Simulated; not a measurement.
Single-point calculation of Mo15Te32 (part 1 of 2)

The run: single-point calculation of Mo15Te32 (defect cell, 47 atoms in the cell). Method and program: DFT PBE, scalar-relativistic, plane waves, PAW, spin-polarised.

The structure derives from a Materials Project entry. Figures and captions count atoms from 1; the log counts them from 0 in places.

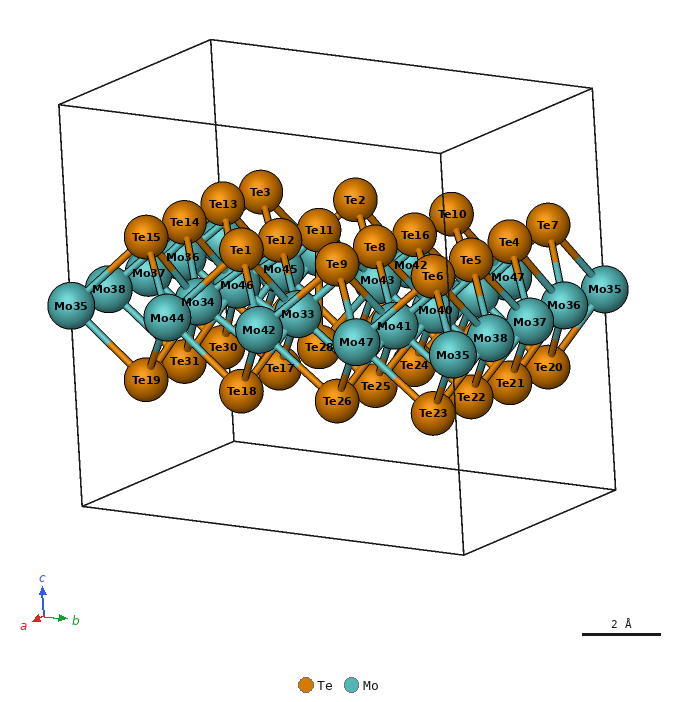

**Figure 1.** The structure (ball-and-stick view of the cell of the calculation, with the vacuum cut short, seen slightly off an axis; atoms are numbered from 1 in the order of the input). Near neighbours in the crystal (not all of them lie inside the picture): Te has 3 Mo at 2.70 to 2.76 Å; Te has 2 Mo at 2.74 to 2.75 Å and 1 Te at 3.05 Å; Te has 2 Mo at 2.73 to 2.74 Å; Mo has 6 Te at 2.70 to 2.76 Å.

**Input**
```yaml
crystal:
  lattice:
    - [7.120464, 12.333008, 0.0]
    - [14.24093, 0.0, 0.0]
    - [1.780116, 3.083252, -17.524058]
  atoms:
    - { symbol: Te, position: [0.8919385068, 0.4153905777, 0.1053621269] }
    - { symbol: Te, position: [0.1395973571, 0.4148244754, 0.1067241083] }
    - { symbol: Te, position: [0.1416679376, 0.1671810034, 0.1004137358] }
    - { symbol: Te, position: [0.3889306412, 0.918809563, 0.1052831988] }
    - { symbol: Te, position: [0.6398790235, 0.916825497, 0.1021049251] }
    - { symbol: Te, position: [0.8917023401, 0.9170512753, 0.1021674083], spin: 0.01 }
    - { symbol: Te, position: [0.139179822, 0.9195667911, 0.1059213115] }
    - { symbol: Te, position: [0.6398740017, 0.6655499832, 0.1034911078], spin: -0.01 }
    - { symbol: Te, position: [0.8913997601, 0.6654718636, 0.1020738525] }
    - { symbol: Te, position: [0.1406102801, 0.6667607572, 0.103765873], spin: -0.01 }
    - { symbol: Te, position: [0.4015429549, 0.4216682316, 0.08698225], spin: -0.01 }
    - { symbol: Te, position: [0.6405911418, 0.4152606473, 0.0948978298], spin: 0.13 }
    - { symbol: Te, position: [0.3878503896, 0.1662791344, 0.1069906627] }
    - { symbol: Te, position: [0.6412194277, 0.1660496431, 0.1036624379], spin: -0.01 }
    - { symbol: Te, position: [0.8927307264, 0.1660718805, 0.1063276696] }
    - { symbol: Te, position: [0.3896696005, 0.668314168, 0.0971807076], spin: 0.16 }
    - { symbol: Te, position: [0.6895613229, 0.4147323909, 0.9043496137], spin: 0.13 }
    - { symbol: Te, position: [0.9447253465, 0.4153986677, 0.8947807211] }
    - { symbol: Te, position: [0.9459731574, 0.1660145705, 0.8937722345] }
    - { symbol: Te, position: [0.192183293, 0.9195092954, 0.8942629266] }
    - { symbol: Te, position: [0.4414849847, 0.9187961376, 0.8949388884] }
    - { symbol: Te, position: [0.6908433414, 0.9168444772, 0.8980799338] }
    - { symbol: Te, position: [0.9426880373, 0.9171233477, 0.8979586946], spin: 0.01 }
    - { symbol: Te, position: [0.438579971, 0.6673713484, 0.9036073305], spin: 0.15 }
    - { symbol: Te, position: [0.6913678886, 0.6658159528, 0.8967130728], spin: -0.01 }
    - { symbol: Te, position: [0.9423203577, 0.6654789374, 0.8981018412] }
    - { symbol: Te, position: [0.1928111345, 0.4148955917, 0.8934475088] }
    - { symbol: Te, position: [0.4446794172, 0.4218975535, 0.913134904], spin: -0.01 }
    - { symbol: Te, position: [0.1918313145, 0.16717352, 0.8997566507] }
    - { symbol: Te, position: [0.4412339997, 0.1663387242, 0.8931824401] }
    - { symbol: Te, position: [0.6929382481, 0.166103248, 0.896463541], spin: -0.01 }
    - { symbol: Te, position: [0.1924330734, 0.6669325208, 0.8963536207], spin: -0.01 }
    - { symbol: Mo, position: [0.7567208175, 0.4992846111, 4.78839e-05], spin: 0.31 }
    - { symbol: Mo, position: [0.7603768827, 0.2392568506, -5.5535e-06], spin: 0.29 }
    - { symbol: Mo, position: [0.0018398351, 0.0027318949, 7.14052e-05], spin: 0.1 }
    - { symbol: Mo, position: [0.2516782423, -0.0037747197, 0.0001154127] }
    - { symbol: Mo, position: [0.495171164, 0.0038143751, 9.61724e-05], spin: 0.02 }
    - { symbol: Mo, position: [0.749596777, 0.0006662268, 6.69805e-05], spin: 0.06 }
    - { symbol: Mo, position: [0.240284605, 0.7594744847, 0.0001254362], spin: 0.27 }
    - { symbol: Mo, position: [0.4990109349, 0.7570340197, 0.0001458617], spin: 0.29 }
    - { symbol: Mo, position: [0.7488068234, 0.7489528608, 0.0001099003], spin: 0.04 }
    - { symbol: Mo, position: [0.0032833139, 0.4953782122, 0.0001223967], spin: 0.01 }
    - { symbol: Mo, position: [0.2384265107, 0.5012187088, 5.35213e-05], spin: 0.39 }
    - { symbol: Mo, position: [-0.0044115993, 0.2519718031, 6.54515e-05], spin: -0.01 }
    - { symbol: Mo, position: [0.2529028253, 0.2528863037, 7.52075e-05], spin: -0.03 }
    - { symbol: Mo, position: [0.501158702, 0.2374708324, 6.2454e-05], spin: 0.39 }
    - { symbol: Mo, position: [0.0009448564, 0.7495508465, 6.79269e-05], spin: 0.06 }
magnetization:
  spin_polarized: true
basis:
  ecutwfc: 420
  fft_grid_basis: typed
kpoints:
  mp_grid: { grid: [1, 1, 1] }
hamiltonian:
  xc: pbe
  pseudopotentials: { kind: paw }
scf:
  occupations: { method: gaussian, width: 0.05 }
  n_extra_bands: 18
output:
  forces: true
  stress: false
  eigenvalues: true
  bader: false
  write_density: false
  volumetric_format: npy
  populations: true
  band_densities:
    - { e_range: [-0.68, -0.07] }
    - { e_range: [0.07, 0.68] }
    - { e_range: [-0.28, 0.43] }
    - { e_range: [0.63, 0.69] }
    - { e_range: [2.31, 2.48] }
    - { e_range: [4.2, 4.27] }
  dos:
    e_range: [-30, 8]
    de: 0.02
    method: { smearing: { sigma: 0.03, scheme: gaussian } }
    projected: { site_lists: { Mo: [Mo], Te: [Te] } }
checkpoint:
  read: start.run
  write: ck
  compress: false
  write_wavefunctions: false
  write_every: 100000
```

Run on 8 threads of Arm Neoverse N1, 98 GiB of memory available, shared host.

Launch command:
```bash
dft run input.yaml --threads 8 --pin off --max-ram 16384MiB --backend cpu --events-out ev --progress --plain --runs-dir out
```

**The program's output**
```
Warning: the band count 379 (scf.n_extra_bands) hosts the net moment |M| = 2.7000 μB (N_el = 722) but caps the reachable moment at 2·n_bands − N_el = 36.0000 μB, below the 435 bands that the automatic rule leaves for it — a moment growing past the seed, or the majority channel's smearing tail, pins there with fewer empty majority states than that count leaves; raise or omit scf.n_extra_bands unless the cap is intended
Warning: checkpoint.read: spin seed differs: saved e5b2b8f43bf5…, current 31946174a3c2…; the loaded state replaces the seed-built initial guess (but the starting_ns of a DFT+U solve that opens without the state's occupation matrices), so the run may converge into the producing seed's basin, or, where the symmetry group that follows from this deck's starting moments and starting_ns does not hold the saved magnetisation, lose that magnetisation at its first build. Where atoms have moved since the state was saved, this difference can also decide whether moments are moved with them. A self-consistent run of this deck without the state starts from its starting moments and, under a DFT+U term, its starting_ns
scf.n_extra_bands = 18 over 361 filled bands (N_el = 722.0): the run solves 379 bands
Engine: dft, aarch64-unknown-linux-gnu
Pseudopotentials: kind: paw
Pseudopotential: Te, paw, valence charge 16, recommended cutoff 420 eV (normal), Te.paw
Pseudopotential: Mo, paw, valence charge 14, recommended cutoff 420 eV (normal), Mo.paw
Functional definition: PBE
  parameter kappa = 0.804
  parameter beta = 0.06672455060314922
  exchange = pbe_x(kappa = kappa, mu = beta*pi^2/3)
  correlation = pbe_c(beta = beta)
Crystal: 47 atoms, lattice volume = 3077.812 Å³
Basis set: ecut = 420 eV, 60145 PW (Γ), exchange–correlation on 192×192×240 points (8 copies of the dense FFT grid, shifted against one another)
Bands: 379, of which v1, the nominal top of the filled ones, is band 361 counted from 1 (360 counted from 0)
Symmetry: 1 space group operations
Space group: P1 (ITA 1), of the structure as read, at distance tolerance 1.5e-4 Å
Magnetic group: BNS 1.1 (UNI 1), of the structure as read, at distance tolerance 1.5e-4 Å
k-points: 1
Non-local potential: Te, projectors of the file, l = 0: 2, l = 1: 2, l = 2: 2, l = 3: 2
Non-local potential: Mo, projectors of the file, l = 0: 3, l = 1: 2, l = 2: 2, l = 3: 1
PAW form: soft (Blöchl's): semilocal exchange-correlation on the pseudo side does not see the compensation charge
PAW one-centre angular grid: Te, 590 points (default); XC on 64 Gauss nodes
PAW one-centre angular grid: Mo, 590 points (default); XC on 64 Gauss nodes
Initial density: read from a saved state, or passed on in memory by an earlier SCF of this step, an earlier step, the calling program or the single point that the run made first
Stability of the state it starts from, as read at its close in the collinear treatment: not read negative (Ritz values of 1 − χ₀K, real part plus size of imaginary part, from 0.57 to 0.63, by its mixing steps under no symmetry); its run was given moments
Starting moments: Σ|m| = 2.94 μB on 28 of 47 sites; this step starts from the density that it was given
Initial wavefunctions: pseudopotential atomic-orbital guess
Functional: x = pbe(κ = 0.804, μ = 0.2195149727645171), c = pbe(β = 0.06672455060314922)
iter 1 solved again at ethr=6.84e-8 eV; its pass at ethr=3.10e-3 eV (dr2=4.94e-4 eV) is discarded
SCF iter   1: F=—  HF=-297708.524856 eV  |F-HF|=—  |Δ(HF+E_count)|=         —  Δρ=2.64e-7 (↑2.41e-7 ↓2.64e-7)  dr2=1.17e-8  dr2_m=9.00e-10  M=3.973 μB ∫|m|=4.770 μB  β_m=0.30  ethr=6.84e-8  ⟨swp⟩=5.0  Hψ=6308  notcnv=0
eigensolver tolerance schedule: the retry pair's looser diagonalisation over-reported the residual by 42100.64 of it (diagonalisation noise at 12.98 of the residual, at the tolerance the schedule requests for it); recorded, not acted on — ethr = c·dr2/N_el stays at c = 1.0e-1
preconditioner: auto → Resta (q_TF=auto, 2.143 Å⁻¹)  ε∞=5.0  [insulator: Δε(μ)=0.157 eV  Ē_g=5.633 eV  σ=0.050 eV  W_gap=0.97  n_scr=500 (ndim 8)  ℏωp=11.2 eV  f_vac=0.582  D(μ)=1.93/eV (n_scr^D=0)  ε∞_Penn≈5.0  vacuum switching on, ρ_ref=2.3e-3 e/Å³]
spin=Collinear: Resta preconditioning applied to the charge; magnetization (m = ρ↑ − ρ↓) channel mixes plain (no charge-response kernel on spin).
SCF iter   2: F=—  HF=-297708.526146 eV  |F-HF|=—  |Δ(HF+E_count)|=   1.29e-3  Δρ=2.22e-7 (↑2.22e-7 ↓1.93e-7)  dr2=6.14e-9  dr2_m=6.89e-10  M=3.973 μB ∫|m|=4.770 μB  β_m=0.26  ethr=1.62e-12  ⟨swp⟩=10.0  Hψ=3051  notcnv=0
SCF iter   3: F=-297708.526146 eV  HF=-297708.526146 eV  |F-HF|=1.63e-9  |Δ(HF+E_count)|=  5.24e-10  Δρ=1.60e-7 (↑1.55e-7 ↓1.60e-7)  dr2=3.97e-10  dr2_m=5.86e-10  M=3.973 μB ∫|m|=4.770 μB  ethr=1.00e-12  ⟨swp⟩=1.0  Hψ=1704  notcnv=0
SCF 1 converged in 3 iterations: F = -297708.526146 eV  dr2 = 3.97e-10
  greatest PAW one-centre occupation: 0.998 electrons in one spin orbital (limit 2), on the Mo atom at site 45 (counted from 0), in its partial waves of l = 0
NSCF: frozen V_eff on 1 k-points
SCF converged after 3 iterations
Magnetization: 3.9734 μB (362.9867 up, 359.0133 down)
Absolute magnetization: 4.7997 μB (∫|ρ↑−ρ↓|, with the PAW one-centre terms)
Spin contamination: 0.0615 ħ² per cell (⟨S²⟩ above its minimum at these occupations)
Per-site moments (μB) at R_I (Å): [(0.0013277858724095198, 1.1204087991307643), (-0.002303046101739871, 1.1166808523701304), (0.0010338917892370194, 1.1322864899661333), (0.0015206089992758434, 1.1203771274196648), (0.004926085602588151, 1.1282597200823672), (0.006066525141038162, 1.1273173612031409), (-0.0003549312484853763, 1.1176726657156808), (-0.00782465821346534, 1.1295469843054475), (0.004367669445068298, 1.1289278059089873), (-0.006852632087673701, 1.127636284066575), (-0.010057302049608285, 1.1313127437882031), (0.12973890496902638, 1.1289841672707632), (-0.0028569493508359936, 1.115211357900999), (-0.0061930903180232675, 1.1263596942679381), (-0.001021942289724359, 1.116230398866346), (0.15516558252967855, 1.1284000446503095), (0.13292278641510127, 1.129879315753175), (0.0013767847118336125, 1.1206983119918688), (-0.0009020229128409637, 1.1160588224993775), (-0.0005239737442563491, 1.1177993035756415), (0.0014579149862240816, 1.1206719624848875), (0.00488057355258365, 1.1284973861355772), (0.006115279781304221, 1.127605101484373), (0.15327781718908673, 1.128152658339349), (-0.00782129621082479, 1.1293721474910556), (0.004409602282987079, 1.1288565781592275), (-0.0023828846863351025, 1.1164652179202044), (-0.009964744697047603, 1.1321550963351799), (0.0009982949744940092, 1.1325369792622006), (-0.0028244267981472056, 1.1150176579992406), (-0.006280415819362425, 1.1266014626482628), (-0.006704854725767145, 1.1276002707213688), (0.30553646728276995, 1.1204087991307643), (0.29486698527036254, 1.1160588224993775), (0.09649543837070663, 1.1313460012355956), (-0.003579614327853359, 1.1272329090100484), (0.0235223185765596, 1.1314676319794983), (0.05890125934362084, 1.1263596942679381), (0.2737190131921537, 1.1176726657156808), (0.2886672935841298, 1.1203771274196648), (0.039678359343325545, 1.1282597200823672), (0.0069651355430602494, 1.131859347893148), (0.3926450991674621, 1.1164652179202044), (-0.010343112426916531, 1.1274662659075687), (-0.032452237480218186, 1.1287772594211507), (0.3937377379171398, 1.1150176579992406), (0.0558150448286303, 1.1273173612031409)]
Free energy (F): -297708.526146 eV
Harris-Foulkes:  -297708.526146 eV  (|F-HF|=1.63e-9)
Internal energy: -297708.523732 eV  (E = F + TS)
E sigma→0 (E₀):  -297708.524939 eV
Entropy (-TS):   -0.002414 eV (-0.051 meV/atom)
Fermi energy:    2.077214 eV
--- Per-component energies (eV) ---
  E_band       = -16598.444067
  E_kinetic    = 12399.171743
  E_local      = -419385.262679  (includes V_loc(G=0)·N_el)
  E_nonlocal   = -7766.816438
  E_hartree    = 209626.288941
  E_xc         = -6725.348914
  E_vxc        = -6761.935219  (∫ρ·V_xc dr)
  E_paw        = -197227.532760  (= ΣΔE_a)
  E_vpaw       = -14336.171448  (= ΣTr[D̂ρ^β])
  E_aug_tail   = -0.005194  (compensation charges beyond the density's cutoff)
  E_ewald      = 111370.981570
  E_smearing   = -0.002414  (= −TS)
  E_closure    = -0.000000  (closes the sum)
  Σ components = -297708.526146   (vs F -297708.526146, Δ=0.00e0)
```

The run behind this (47 atoms in its input, 3 SCF iterations) took 3.4 min of wall time on 8 threads of Arm Neoverse N1. The machine was shared with other jobs. The program was a development build.
